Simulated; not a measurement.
Given this structure:

```cif
data_structure
_symmetry_space_group_name_H-M 'P 1'
_symmetry_Int_Tables_number 1
_cell_length_a 6.3274
_cell_length_b 7.1747
_cell_length_c 23.2812
_cell_angle_alpha 90.000
_cell_angle_beta 90.000
_cell_angle_gamma 90.000
_cell_volume 1056.91
loop_
_atom_site_label
_atom_site_type_symbol
_atom_site_symmetry_multiplicity
_atom_site_Wyckoff_symbol
_atom_site_fract_x
_atom_site_fract_y
_atom_site_fract_z
_atom_site_occupancy
O1 O 1 a 0.47325 0.75000 0.63689 1
O2 O 1 a 0.47325 0.25000 0.63689 1
O3 O 1 a 0.04459 0.00000 0.62355 1
O4 O 1 a 0.04459 0.50000 0.62355 1
Hf1 Hf 1 a 0.17856 0.75000 0.59849 1
Hf2 Hf 1 a 0.17856 0.25000 0.59849 1
Hf3 Hf 1 a 0.67856 0.00000 0.59849 1
Hf4 Hf 1 a 0.67856 0.50000 0.59849 1
O5 O 1 a 0.81253 0.75000 0.57343 1
O6 O 1 a 0.81253 0.25000 0.57343 1
O7 O 1 a 0.38387 0.00000 0.56008 1
O8 O 1 a 0.38387 0.50000 0.56008 1
O9 O 1 a 0.15713 0.74398 0.51053 1
O10 O 1 a 0.15557 0.25282 0.51042 1
O11 O 1 a 0.72935 0.00090 0.50692 1
O12 O 1 a 0.71820 0.50150 0.50505 1
Hf5 Hf 1 a 0.85316 0.75357 0.47828 1
Hf6 Hf 1 a 0.85053 0.25378 0.47814 1
Hf7 Hf 1 a 0.33977 0.99801 0.47320 1
Hf8 Hf 1 a 0.34288 0.49468 0.47108 1
O13 O 1 a 0.50621 0.75820 0.44695 1
O14 O 1 a 0.50457 0.24283 0.44874 1
O15 O 1 a 0.04087 0.99318 0.43668 1
O16 O 1 a 0.02833 0.49463 0.43566 1
O17 O 1 a 0.35118 0.51552 0.36710 1
H1 H 1 a 0.39580 0.64489 0.36311 1
H2 H 1 a 0.19475 0.51891 0.37033 1
```

Say what kind of structure these coordinates give.

It has the composition Hf₈H₂O₁₇. Atoms per cell: 27 (8 Hf, 2 H, 17 O).

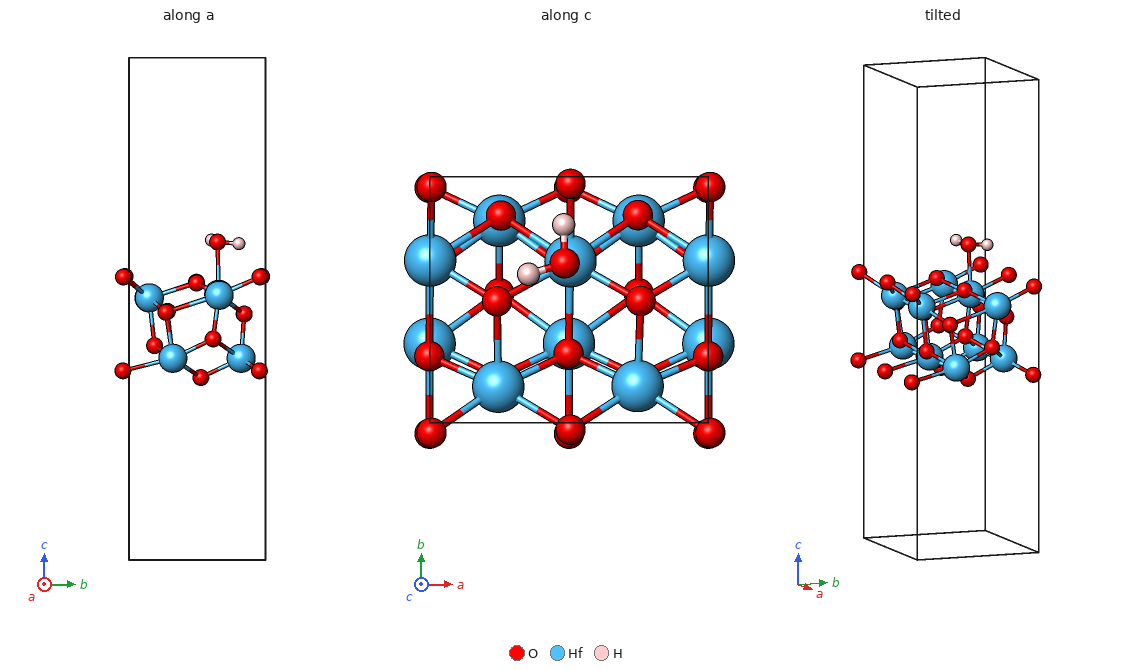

An orthographic ball-and-stick view of the structure, along the a axis, along the c axis and slightly off an axis. The outline marks the simulation cell. Colours: hafnium blue, hydrogen pink, oxygen red.

Starting structure: a structure based on an entry of the Materials Project, from which, or from its relaxed cell, a slab was cut and an adsorbate added. Earlier steps of the study, as a rule a relaxation of our own, may have changed the cell and positions, so they can lie some per cent off the listed ones. It went into a calculation with the program.

At this level of theory the run's own cell isn't at rest (forces up to 1.8 eV/Å), so its distances can differ from those at equilibrium, the more so the softer the solid.

The PBE+D3(BJ) single point behind this (27 atoms in its input) took 35 s of wall time on 4 threads of Arm Neoverse V2, with a peak memory of 3 GiB. Launch command: `dft run input.yaml --threads 4 --pin off --max-ram 10240MiB --backend cpu --events-out ev --progress --plain --runs-dir out`. The host was shared, so the time is rough. The program was a development build.
